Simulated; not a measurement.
Rh (2 atoms in the cell, total charge −6), run with an electronic-structure code.

```
crystal:
  lattice:
    - [3.9072701548, 0.0, 0.0]
    - [0.0, 3.9072701548, 0.0]
    - [-1.9536350774, 0.0, 1.8527545278]
  atoms:
    - { symbol: Rh, position: [0.0, 0.0, 0.0] }
    - { symbol: Rh, position: [0.5, 0.5, 0.0] }
basis:
  ecutwfc: 500
kpoints:
  mp_grid: { grid: [9, 9, 18] }
hamiltonian:
  xc: r2scan
scf:
  occupations: { method: gaussian, width: 0.1 }
  max_iter: 60
output:
  forces: true
  eigenvalues: true
  stress: true
total_charge: -6
```

Launched with:
```bash
dft run input.yaml --threads 8 --pin off --max-ram 20480MiB --backend cpu --events-out ev --progress --plain --runs-dir out
```

Question: What does the convergence history look like?

Answer: Converged, in 9 iterations. The residual falls at every step. From the first spectrum the program read the system as a metal and chose the Kerker preconditioner. The input holds a fault (a charge that the system can't hold). The SCF closed all the same, which doesn't make the results meaningful for the real system.

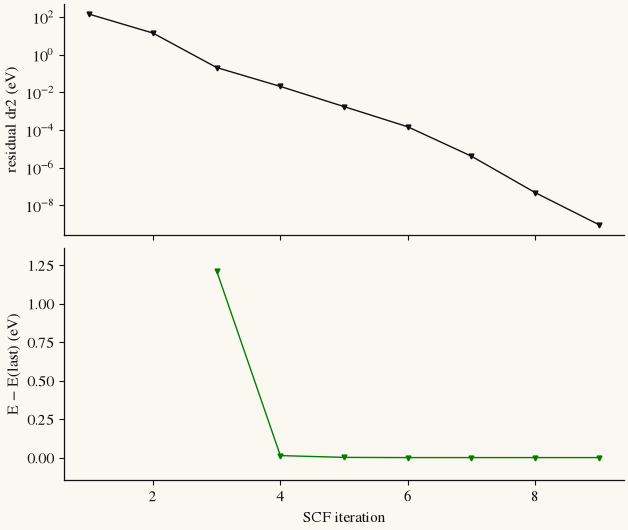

SCF iterations of a calculation: density residual dr2, Harris–Foulkes energy less its last value. The starting density is a sum of atomic densities corrected by a trained network. The first two energies lie far off the scale and aren't drawn.

The run behind this (2 atoms in its input) took 9.1 s of wall time on 8 threads of AMD EPYC (Zen 3), with a peak memory of 0.57 GiB. The host was shared, and the program was a development build.
